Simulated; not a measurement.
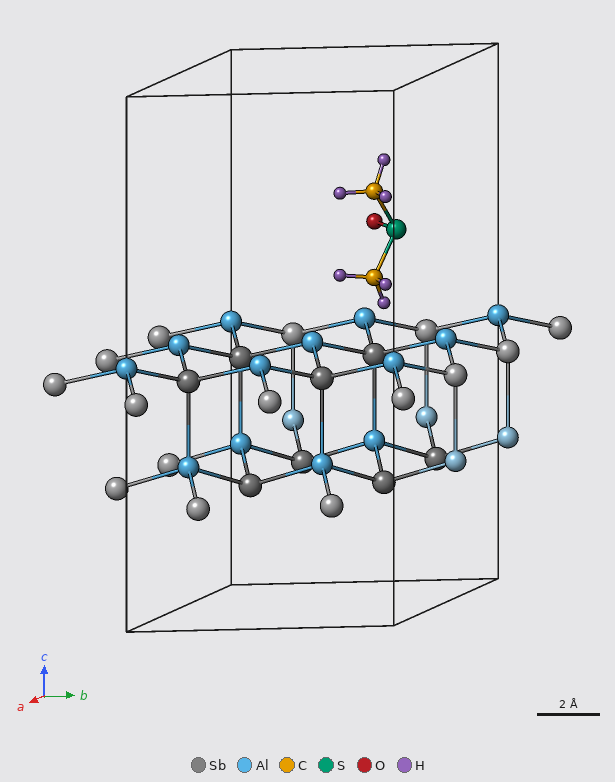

**Figure 1.** The starting structure (ball-and-stick view of the cell of the calculation, with the vacuum cut short, seen slightly off an axis; neighbours outside the cell are drawn fainter). An atom can appear more than once, as a periodic image.

## Run report: Al8Sb8H6C2SO, geometry relaxation (part 1 of 4)

Al8Sb8H6C2SO (slab, 26 atoms in the cell), computed with DFT PBE+D3(BJ), scalar-relativistic, plane waves, PAW, no spin polarisation.

The structure derives from an entry of the Crystallography Open Database. The input holds or restrains some coordinates. Forces given for the steps count only the free coordinates. It belongs to a series of runs on one base structure; here: 1 DMSO a cell, upright, over a hollow Sb-Sb-Sb site.

Input
```yaml
crystal:
  lattice:
    - [8.6961437644, 0.0, 0.0]
    - [-4.3480718822, 7.531081415, 0.0]
    - [0.0, 0.0, 27.1436322818]
  atoms:
    - { symbol: Sb, position: [0.1666666667, 0.8333333333, 0.2947284253] }
    - { symbol: Sb, position: [0.1666666667, 0.3333333333, 0.2947284253] }
    - { symbol: Sb, position: [0.6666666667, 0.8333333333, 0.2947284253] }
    - { symbol: Sb, position: [0.6666666667, 0.3333333333, 0.2947284253] }
    - { symbol: Al, position: [0.3333333333, 0.1666666667, 0.3274265715] }
    - { symbol: Al, position: [0.3333333333, 0.6666666667, 0.3274265715] }
    - { symbol: Al, position: [0.8333333333, 0.1666666667, 0.3274265715] }
    - { symbol: Al, position: [0.8333333333, 0.6666666667, 0.3274265715] }
    - { symbol: Sb, position: [0.3333333333, 0.6666666667, 0.4316686933] }
    - { symbol: Sb, position: [0.3333333333, 0.1666666667, 0.4316686933] }
    - { symbol: Sb, position: [0.8333333333, 0.6666666667, 0.4316686933] }
    - { symbol: Sb, position: [0.8333333333, 0.1666666667, 0.4316686933] }
    - { symbol: Al, position: [0.5, 0.0, 0.4578200046] }
    - { symbol: Al, position: [0.5, 0.5, 0.4578200046] }
    - { symbol: Al, position: [0.0, 0.0, 0.4578200046] }
    - { symbol: Al, position: [0.0, 0.5, 0.4578200046] }
    - { symbol: C, position: [0.729194938, 0.821581881, 0.6513681615] }
    - { symbol: S, position: [0.6290876652, 0.86491395, 0.5990280773] }
    - { symbol: C, position: [0.729194938, 0.821581881, 0.5466916772] }
    - { symbol: O, position: [0.4396404994, 0.7089842736, 0.5990280773] }
    - { symbol: H, position: [0.6666666667, 0.8333333333, 0.6857150754] }
    - { symbol: H, position: [0.8733875531, 0.9197371412, 0.6521823488] }
    - { symbol: H, position: [0.7098473255, 0.6856456134, 0.6487634991] }
    - { symbol: H, position: [0.7098473255, 0.6856456134, 0.5492926555] }
    - { symbol: H, position: [0.6666666667, 0.8333333333, 0.5123447633] }
    - { symbol: H, position: [0.8733875531, 0.9197371412, 0.5458774899] }
basis:
  ecutwfc: 420
kpoints:
  mp_grid: { grid: [2, 2, 1] }
hamiltonian:
  xc: pbe
  dispersion: d3bj
scf:
  occupations: { method: gaussian, width: 0.05 }
output:
  forces: true
  eigenvalues: true
  write_density: true
  write_potential: true
  elf: true
  volumetric_format: npy
relax:
  adjacent_minimum: "off"
  f_tol: 0.04
  max_steps: 100
  constraints: [{ sites: [0, 1, 2, 3, 4, 5, 6, 7] }]
efield:
  axis: 3
  dipole_correction: true
  ramp_width: 0.04
```

Machine: 4 threads of Arm Neoverse V1, 24 GiB of memory available, shared host.

Command:
```bash
dft run input.yaml --threads 4 --pin off --max-ram 10240MiB --backend cpu --events-out ev --progress --plain --runs-dir out
```

What the program printed
```
Engine: dft, aarch64-unknown-linux-gnu
Pseudopotentials: kind: paw
Pseudopotential: Sb, paw, valence charge 15, recommended cutoff 420 eV (normal), Sb.paw
Pseudopotential: Al, paw, valence charge 3, recommended cutoff 420 eV (normal), Al.paw
Pseudopotential: C, paw, valence charge 4, recommended cutoff 420 eV (normal), C.paw
Pseudopotential: S, paw, valence charge 6, recommended cutoff 420 eV (normal), S.paw
Pseudopotential: O, paw, valence charge 6, recommended cutoff 420 eV (normal), O.paw
Pseudopotential: H, paw, valence charge 1, recommended cutoff 420 eV (normal), H.paw
Functional definition: PBE
  parameter kappa = 0.804
  parameter beta = 0.06672455060314922
  exchange = pbe_x(kappa = kappa, mu = beta*pi^2/3)
  correlation = pbe_c(beta = beta)
Crystal: 26 atoms, lattice volume = 1777.674 Å³
Basis set: ecut = 420 eV, 34909 PW (Γ), exchange–correlation on 120×120×384 points (8 copies of the dense FFT grid, shifted against one another)
Bands: 111, of which v1, the nominal top of the filled ones, is band 85 counted from 1 (84 counted from 0)
Symmetry: 1 space group operations
Space group: P1 (ITA 1), of the structure as read, at distance tolerance 1.2e-4 Å
k-points: 4
Non-local potential: Sb, projectors of the file, l = 0: 2, l = 1: 2, l = 2: 2, l = 3: 2
Non-local potential: Al, projectors of the file, l = 0: 2, l = 1: 2, l = 2: 1
Non-local potential: C, projectors of the file, l = 0: 2, l = 1: 2, l = 2: 1
Non-local potential: S, projectors of the file, l = 0: 2, l = 1: 2, l = 2: 2
Non-local potential: O, projectors of the file, l = 0: 2, l = 1: 2, l = 2: 1
Non-local potential: H, projectors of the file, l = 0: 2, l = 1: 1
PAW form: soft (Blöchl's): semilocal exchange-correlation on the pseudo side does not see the compensation charge
PAW one-centre angular grid: Sb, 590 points (default); XC on 64 Gauss nodes
PAW one-centre angular grid: Al, 110 points (default); XC on 64 Gauss nodes
PAW one-centre angular grid: C, 110 points (default); XC on 64 Gauss nodes
PAW one-centre angular grid: S, 110 points (default); XC on 64 Gauss nodes
PAW one-centre angular grid: O, 110 points (default); XC on 64 Gauss nodes
PAW one-centre angular grid: H, 110 points (default); XC on 64 Gauss nodes
Initial density: superposition of atomic densities (neutral atoms: chi_scale 0, normalization atom), corrected by the library's trained network
Initial wavefunctions: pseudopotential atomic-orbital guess
Functional: x = pbe(κ = 0.804, μ = 0.2195149727645171), c = pbe(β = 0.06672455060314922)
SCF iter   1: F=—  HF=-58242.502772 eV  |F-HF|=—  |Δ(HF+E_count)|=         —  Δρ=4.11e-3  dr2=3.69e0  ethr=1.77e-3  p=0.397 e·Å  D=4.04e-2 V/Å  ΔV_dip=-1.10 eV  dr2_dipole=1.14e0  V_vac-E_F(+/−)=3.95/5.05 eV  ⟨swp⟩=9.2  Hψ=2143  notcnv=0  defer=40
efield: sawtooth ramp at fractional position 0.9702 (placed from the atoms, in the widest stretch of the axis that holds none; the zero of the levels goes with the place), width 0.0400; the density the first Hamiltonian is built on has a dipole p = 0.397 e·Å; the dipole correction subtracts the counter field D = 4.04e-2 V/Å, which shifts the + side's vacuum level by -1.10 eV against the − side's; the planar-averaged density in the ramp window peaks in size at 2.8e-5 e/Å³
preconditioner: auto → Resta (q_TF=auto, 1.845 Å⁻¹)  ε∞=2.1  [insulator: Δε(μ)=0.714 eV  Ē_g=7.742 eV  σ=0.050 eV  W_gap=1.00  n_scr=200 (ndim 8)  ℏωp=8.1 eV  f_vac=0.626  D(μ)=0.00/eV (n_scr^D=0)  ε∞_Penn≈2.1  vacuum switching on, ρ_ref=4.3e-3 e/Å³]
SCF iter   2: F=—  HF=-58246.999606 eV  |F-HF|=—  |Δ(HF+E_count)|=    4.50e0  Δρ=1.74e-2  dr2=1.18e2  ethr=1.77e-3  p=1.598 e·Å  D=1.63e-1 V/Å  ΔV_dip=-4.41 eV  dr2_dipole=3.78e1  V_vac-E_F(+/−)=1.87/6.28 eV  ⟨swp⟩=3.0  Hψ=673  notcnv=0  defer=84  recentre
preconditioner: auto → LDOS  [insulator: Δε(μ)=0.144 eV  Ē_g=7.476 eV  σ=0.050 eV  W_gap=0.76  n_scr=200 (ndim 8)  ℏωp=8.1 eV  f_vac=0.626  D(μ)=21.50/eV (n_scr^D=96)  ε∞_Penn≈2.2  β→1.0]
SCF iter   3: F=—  HF=-58242.320295 eV  |F-HF|=—  |Δ(HF+E_count)|=    4.68e0  Δρ=2.76e-3  dr2=2.36e0  ethr=1.77e-3  p=0.480 e·Å  D=4.88e-2 V/Å  ΔV_dip=-1.33 eV  dr2_dipole=7.60e-1  V_vac-E_F(+/−)=3.74/5.07 eV  ⟨swp⟩=2.2  Hψ=622  notcnv=0  defer=45
SCF iter   4: F=—  HF=-58242.100432 eV  |F-HF|=—  |Δ(HF+E_count)|=   2.20e-1  Δρ=1.66e-3  dr2=5.90e-1  ethr=1.39e-3  p=0.682 e·Å  D=6.94e-2 V/Å  ΔV_dip=-1.88 eV  dr2_dipole=1.77e-1  V_vac-E_F(+/−)=3.22/5.11 eV  ⟨swp⟩=2.0  Hψ=525  notcnv=0  defer=71
SCF iter   5: F=—  HF=-58242.064156 eV  |F-HF|=—  |Δ(HF+E_count)|=   3.63e-2  Δρ=1.74e-3  dr2=8.37e-1  ethr=3.47e-4  p=0.841 e·Å  D=8.56e-2 V/Å  ΔV_dip=-2.32 eV  dr2_dipole=2.22e-1  V_vac-E_F(+/−)=2.81/5.13 eV  ⟨swp⟩=3.0  Hψ=511  notcnv=0  defer=78
SCF iter   6: F=—  HF=-58242.045427 eV  |F-HF|=—  |Δ(HF+E_count)|=   1.87e-2  Δρ=3.50e-4  dr2=6.10e-3  ethr=3.47e-4  p=0.813 e·Å  D=8.28e-2 V/Å  ΔV_dip=-2.25 eV  dr2_dipole=4.93e-4  V_vac-E_F(+/−)=2.87/5.12 eV  ⟨swp⟩=1.0  Hψ=512  notcnv=0  defer=78
SCF iter   7: F=—  HF=-58242.045400 eV  |F-HF|=—  |Δ(HF+E_count)|=   2.71e-5  Δρ=1.93e-4  dr2=2.83e-3  ethr=3.59e-6  p=0.811 e·Å  D=8.25e-2 V/Å  ΔV_dip=-2.24 eV  dr2_dipole=4.05e-4  V_vac-E_F(+/−)=2.87/5.11 eV  ⟨swp⟩=2.0  Hψ=452  notcnv=0  defer=78
SCF iter   8: F=—  HF=-58242.045402 eV  |F-HF|=—  |Δ(HF+E_count)|=   2.30e-6  Δρ=1.48e-4  dr2=4.23e-3  ethr=1.66e-6  p=0.820 e·Å  D=8.35e-2 V/Å  ΔV_dip=-2.27 eV  dr2_dipole=1.11e-3  V_vac-E_F(+/−)=2.84/5.11 eV  ⟨swp⟩=2.0  Hψ=474  notcnv=0  defer=78
SCF iter   9: F=—  HF=-58242.045414 eV  |F-HF|=—  |Δ(HF+E_count)|=   1.20e-5  Δρ=1.26e-4  dr2=4.19e-3  ethr=1.66e-6  p=0.819 e·Å  D=8.34e-2 V/Å  ΔV_dip=-2.26 eV  dr2_dipole=1.09e-3  V_vac-E_F(+/−)=2.84/5.11 eV  ⟨swp⟩=2.0  Hψ=389  notcnv=0  defer=78
SCF iter  10: F=—  HF=-58242.045367 eV  |F-HF|=—  |Δ(HF+E_count)|=   4.74e-5  Δρ=1.02e-4  dr2=2.99e-3  ethr=1.66e-6  p=0.819 e·Å  D=8.34e-2 V/Å  ΔV_dip=-2.26 eV  dr2_dipole=8.06e-4  V_vac-E_F(+/−)=2.84/5.10 eV  ⟨swp⟩=1.0  Hψ=366  notcnv=0  defer=78
SCF iter  11: F=—  HF=-58242.045276 eV  |F-HF|=—  |Δ(HF+E_count)|=   9.06e-5  Δρ=4.40e-5  dr2=4.50e-4  ethr=1.66e-6  p=0.818 e·Å  D=8.32e-2 V/Å  ΔV_dip=-2.26 eV  dr2_dipole=1.14e-4  V_vac-E_F(+/−)=2.84/5.10 eV  ⟨swp⟩=1.0  Hψ=366  notcnv=0  defer=78
SCF iter  12: F=—  HF=-58242.045262 eV  |F-HF|=—  |Δ(HF+E_count)|=   1.40e-5  Δρ=2.10e-5  dr2=8.38e-5  ethr=2.64e-7  p=0.817 e·Å  D=8.31e-2 V/Å  ΔV_dip=-2.26 eV  dr2_dipole=1.92e-5  V_vac-E_F(+/−)=2.84/5.10 eV  ⟨swp⟩=1.8  Hψ=369  notcnv=0  defer=78
SCF iter  13: F=-58242.045258 eV  HF=-58242.045259 eV  |F-HF|=4.07e-7  |Δ(HF+E_count)|=   3.51e-6  Δρ=5.84e-6  dr2=1.73e-6  ethr=2.35e-8  p=0.816 e·Å  D=8.31e-2 V/Å  ΔV_dip=-2.26 eV  dr2_dipole=9.63e-8  V_vac-E_F(+/−)=2.84/5.10 eV  ⟨swp⟩=27.0  Hψ=4736  notcnv=0
SCF 1 converged in 13 iterations: F = -58242.045258 eV  dr2 = 1.73e-6
  Residual-converged pass: ⟨swp⟩=1.0  Hψ=460  notcnv=0  max |occ|·‖R‖ = 7.0e-9 eV (tolerance 1.0e-8 eV)  dr2=1.73e-6  dr2_onsite=2.36e-8  max |Δocc| = 1.7e-10
  greatest PAW one-centre occupation: 0.995 electrons in one spin orbital (limit 2), on the Sb atom at site 1 (counted from 0), in its partial waves of l = 2
relax step   1: F+E_penalty+E_count = -58242.04525810 eV  Δ(F+E_penalty+E_count) = +0.000e0 eV  max|allowed force component| = 1.618e0 eV/Å  Δτ_max = 0.0000 Å  (13 SCF iters, dr2 threshold 4.00e-5 eV, accepted)
Initial density: handed on by an earlier stage of this run
Initial wavefunctions: those handed on with the density
iter 1 solved again at ethr=4.34e-4 eV; its pass at ethr=3.10e-3 eV (dr2=7.38e-1 eV) is discarded
SCF iter   1: F=—  HF=-58242.379017 eV  |F-HF|=—  |Δ(HF+E_count)|=         —  Δρ=8.14e-3  dr2=7.40e-1  ethr=4.34e-4  p=0.816 e·Å  D=8.31e-2 V/Å  ΔV_dip=-2.26 eV  dr2_dipole=4.79e-3  V_vac-E_F(+/−)=2.87/5.12 eV  ⟨swp⟩=1.2  Hψ=1698  notcnv=0  defer=73
efield: sawtooth ramp at fractional position 0.9702 (handed on by an earlier solve), width 0.0400; the density the first Hamiltonian is built on has a dipole p = 0.816 e·Å; the dipole correction subtracts the counter field D = 8.31e-2 V/Å, which shifts the + side's vacuum level by -2.26 eV against the − side's; the planar-averaged density in the ramp window peaks in size at 4.9e-7 e/Å³
preconditioner: auto → LDOS  [metal: Δε(μ)=0.043 eV  Ē_g=7.647 eV  σ=0.050 eV  W_gap=0.45  n_scr=200 (ndim 8)  ℏωp=8.1 eV  f_vac=0.627  D(μ)=14.83/eV (n_scr^D=52)  β→1.0]
SCF iter   2: F=—  HF=-58242.392140 eV  |F-HF|=—  |Δ(HF+E_count)|=   1.31e-2  Δρ=5.03e-3  dr2=6.39e-1  ethr=4.34e-4  p=0.758 e·Å  D=7.72e-2 V/Å  ΔV_dip=-2.09 eV  dr2_dipole=7.33e-3  V_vac-E_F(+/−)=3.03/5.12 eV  ⟨swp⟩=3.0  Hψ=730  notcnv=0  defer=73
SCF iter   3: F=—  HF=-58242.252674 eV  |F-HF|=—  |Δ(HF+E_count)|=   1.39e-1  Δρ=2.88e-3  dr2=1.60e-1  ethr=3.76e-4  p=0.767 e·Å  D=7.81e-2 V/Å  ΔV_dip=-2.12 eV  dr2_dipole=2.77e-5  V_vac-E_F(+/−)=3.00/5.12 eV  ⟨swp⟩=3.0  Hψ=740  notcnv=0  defer=78
SCF iter   4: F=—  HF=-58242.220168 eV  |F-HF|=—  |Δ(HF+E_count)|=   3.25e-2  Δρ=6.08e-4  dr2=6.77e-3  ethr=9.44e-5  p=0.765 e·Å  D=7.79e-2 V/Å  ΔV_dip=-2.11 eV  dr2_dipole=2.36e-7  V_vac-E_F(+/−)=3.00/5.12 eV  ⟨swp⟩=3.0  Hψ=560  notcnv=0  defer=78
SCF iter   5: F=—  HF=-58242.218980 eV  |F-HF|=—  |Δ(HF+E_count)|=   1.19e-3  Δρ=1.52e-4  dr2=5.81e-4  ethr=3.98e-6  p=0.770 e·Å  D=7.84e-2 V/Å  ΔV_dip=-2.13 eV  dr2_dipole=3.70e-5  V_vac-E_F(+/−)=2.99/5.12 eV  ⟨swp⟩=2.0  Hψ=660  notcnv=0  defer=78
SCF iter   6: F=—  HF=-58242.219060 eV  |F-HF|=—  |Δ(HF+E_count)|=   7.95e-5  Δρ=6.11e-5  dr2=2.23e-4  ethr=3.42e-7  p=0.769 e·Å  D=7.83e-2 V/Å  ΔV_dip=-2.12 eV  dr2_dipole=2.01e-5  V_vac-E_F(+/−)=2.99/5.12 eV  ⟨swp⟩=2.0  Hψ=498  notcnv=0  defer=78
SCF iter   7: F=-58242.219033 eV  HF=-58242.219080 eV  |F-HF|=4.68e-5  |Δ(HF+E_count)|=   2.02e-5  Δρ=3.42e-5  dr2=6.95e-5  ethr=5.88e-8  p=0.768 e·Å  D=7.82e-2 V/Å  ΔV_dip=-2.12 eV  dr2_dipole=4.01e-6  V_vac-E_F(+/−)=2.99/5.12 eV  ⟨swp⟩=23.2  Hψ=4528  notcnv=0
SCF 2 converged in 7 iterations: F = -58242.219033 eV  dr2 = 6.95e-5
[... from here on the iterations of each SCF are left out, up to the last one ...]
relax step   2: F+E_penalty+E_count = -58242.21903325 eV  Δ(F+E_penalty+E_count) = -1.738e-1 eV  max|allowed force component| = 1.046e0 eV/Å  Δτ_max = 0.1935 Å  (7 SCF iters, dr2 threshold 1.00e-4 eV, accepted)
[... from here on the SCF iterations and repeated set-up lines of each step are left out, up to the last step ...]
SCF 3 converged in 8 iterations: F = -58242.283844 eV  dr2 = 8.88e-6
relax step   3: F+E_penalty+E_count = -58242.28384363 eV  Δ(F+E_penalty+E_count) = -6.481e-2 eV  max|allowed force component| = 6.124e-1 eV/Å  Δτ_max = 0.1579 Å  (8 SCF iters, dr2 threshold 6.84e-5 eV, accepted)
SCF 4 converged in 8 iterations: F = -58242.325831 eV  dr2 = 6.34e-5
relax step   4: F+E_penalty+E_count = -58242.32583148 eV  Δ(F+E_penalty+E_count) = -4.199e-2 eV  max|allowed force component| = 2.177e-1 eV/Å  Δτ_max = 0.1949 Å  (8 SCF iters, dr2 threshold 1.00e-4 eV, accepted)
SCF 5 converged in 9 iterations: F = -58242.335328 eV  dr2 = 2.99e-6
relax step   5: F+E_penalty+E_count = -58242.33532793 eV  Δ(F+E_penalty+E_count) = -9.496e-3 eV  max|allowed force component| = 7.697e-2 eV/Å  Δτ_max = 0.1183 Å  (9 SCF iters, dr2 threshold 5.99e-6 eV, accepted)
SCF 6 converged in 11 iterations: F = -58242.338731 eV  dr2 = 3.96e-8
relax step   6: F+E_penalty+E_count = -58242.33873063 eV  Δ(F+E_penalty+E_count) = -3.403e-3 eV  max|allowed force component| = 5.897e-2 eV/Å  Δτ_max = 0.0632 Å  (11 SCF iters, accepted)
SCF 7 converged in 12 iterations: F = -58242.344094 eV  dr2 = 4.46e-8
relax step   7: F+E_penalty+E_count = -58242.34409432 eV  Δ(F+E_penalty+E_count) = -5.364e-3 eV  max|allowed force component| = 1.627e-1 eV/Å  Δτ_max = 0.1709 Å  (12 SCF iters, accepted)
SCF 8 converged in 9 iterations: F = -58242.349920 eV  dr2 = 2.12e-6
relax step   8: F+E_penalty+E_count = -58242.34991992 eV  Δ(F+E_penalty+E_count) = -5.826e-3 eV  max|allowed force component| = 2.318e-1 eV/Å  Δτ_max = 0.1517 Å  (9 SCF iters, dr2 threshold 1.55e-5 eV, accepted)
SCF 9 converged in 10 iterations: F = -58242.359428 eV  dr2 = 9.58e-6
relax step   9: F+E_penalty+E_count = -58242.35942751 eV  Δ(F+E_penalty+E_count) = -9.508e-3 eV  max|allowed force component| = 2.825e-1 eV/Å  Δτ_max = 0.1778 Å  (10 SCF iters, dr2 threshold 5.37e-5 eV, accepted)
SCF 10 converged in 9 iterations: F = -58242.370865 eV  dr2 = 4.06e-5
relax step  10: F+E_penalty+E_count = -58242.37086454 eV  Δ(F+E_penalty+E_count) = -1.144e-2 eV  max|allowed force component| = 2.671e-1 eV/Å  Δτ_max = 0.1335 Å  (9 SCF iters, dr2 threshold 7.98e-5 eV, accepted)
SCF 11 converged in 10 iterations: F = -58242.376712 eV  dr2 = 2.17e-5
relax step  11: F+E_penalty+E_count = -58242.37671208 eV  Δ(F+E_penalty+E_count) = -5.848e-3 eV  max|allowed force component| = 3.703e-1 eV/Å  Δτ_max = 0.1952 Å  (10 SCF iters, dr2 threshold 6.38e-5 eV, accepted)
SCF 12 converged in 8 iterations: F = -58242.390479 eV  dr2 = 4.99e-5
relax step  12: F+E_penalty+E_count = -58242.39047936 eV  Δ(F+E_penalty+E_count) = -1.377e-2 eV  max|allowed force component| = 3.944e-1 eV/Å  Δτ_max = 0.1212 Å  (8 SCF iters, dr2 threshold 1.00e-4 eV, accepted)
SCF 13 converged in 8 iterations: F = -58242.401926 eV  dr2 = 5.11e-5
```

Timing: the PBE+D3(BJ) relaxation behind this (26 atoms in its input) took 20 min (wall time) on 4 threads of Arm Neoverse V1. The machine was shared with other jobs. The program was a development build.
